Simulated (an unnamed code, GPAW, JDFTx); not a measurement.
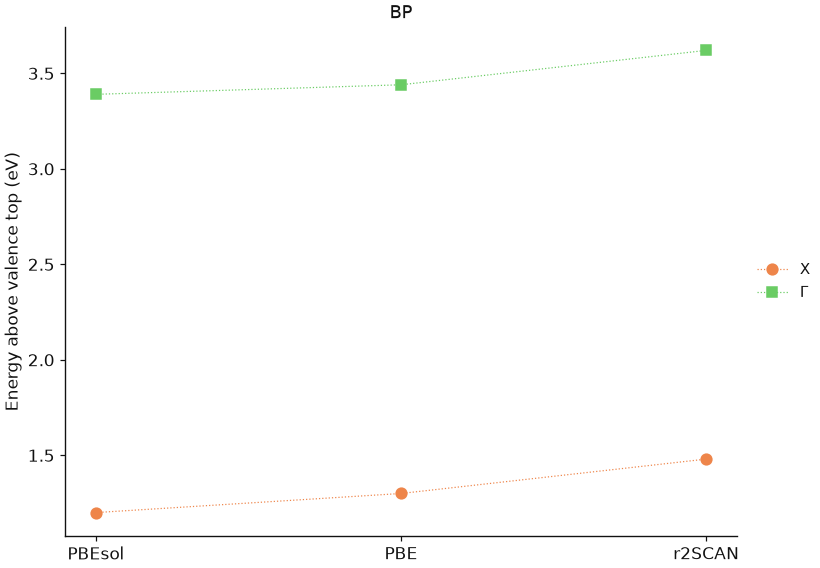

Lowest conduction level at each named k point, counted from the valence-band top at Γ, by several methods on one cell of zincblende BP, space group F-43m, 2 atoms in the primitive cell; cubic a = 4.508 Å. All runs are without spin-orbit coupling and carry no moments. The cell is at 5 GPa in PBE. In some of the methods the smallest gap lies off these points.

| method | program | X (eV) | Γ (eV) |
| --- | --- | --- | --- |
| PBEsol | JDFTx | 1.20 | 3.39 |
| PBE | unnamed-code LAPW | 1.30 | 3.44 |
| r2SCAN | JDFTx | 1.48 | 3.62 |

**Estimate the G0W0@PBE values. It was run as: PBE, GPAW PAW data sets (gpaw-data 1.2.1), 6×6×6 k mesh, 650 eV cutoff, Fermi-Dirac smearing of 0.001 eV (GPAW 26.7.0), G0W0 with response cutoff 101.4 eV, frequency model plasmon pole and response bands 53, extrapolated in the response cutoff.**

It starts from PBE, whose row gives 1.30 eV at X in another program. G0W0@PBE gives 2.00 eV at X and 4.37 eV at Γ, which is +0.70 eV from PBE at X.

**How do the methods rank at X?**

From low to high: PBEsol 1.20, PBE 1.30, r2SCAN 1.48, G0W0@PBE 2.00 eV.

**Do the methods agree on which of these conduction levels is lowest?**

Yes: all put it at X.

Settings. PBEsol: PseudoDojo-SR-PBEsol-0.4.1-standard with smoothed tails, 10×10×10 k mesh, 1034 eV cutoff, Fermi-Dirac smearing of 0.05 eV (JDFTx 1.7.0 (patched build)). PBE: all-electron LAPW, 10×10×10 k mesh, Fermi-Dirac smearing of 0.05 eV (unnamed code). r2SCAN: SG15-PBE-1.2, 10×10×10 k mesh, 1088 eV cutoff, Fermi-Dirac smearing of 0.05 eV (JDFTx).

These are four of the 8 methods that were run on this cell. The runs come from different programs and meshes, which adds differences of its own. LDA, GGA and most meta-GGA functionals understate gaps. r2SCAN: the potentials were made for another functional. G0W0@PBE: the k mesh is coarse. G0W0@PBE: the quasiparticle gap is taken among the few k points that were corrected. G0W0@PBE: the long-wavelength limit can be off by a per cent or two. Over all k points computed the smallest gap is 1.11 eV in PBEsol, 1.22 eV in PBE and 1.39 eV in r2SCAN, from the valence top at Γ to the conduction bottom at (0, 0.4, 0.4) in reduced coordinates.

Wall-clock with 2 atoms in the input: PBE single point in the unnamed code, 6.3 s, on one thread of Arm Neoverse V1 or Arm Neoverse V2. The hosts were shared with other jobs. The unnamed code was a development build.
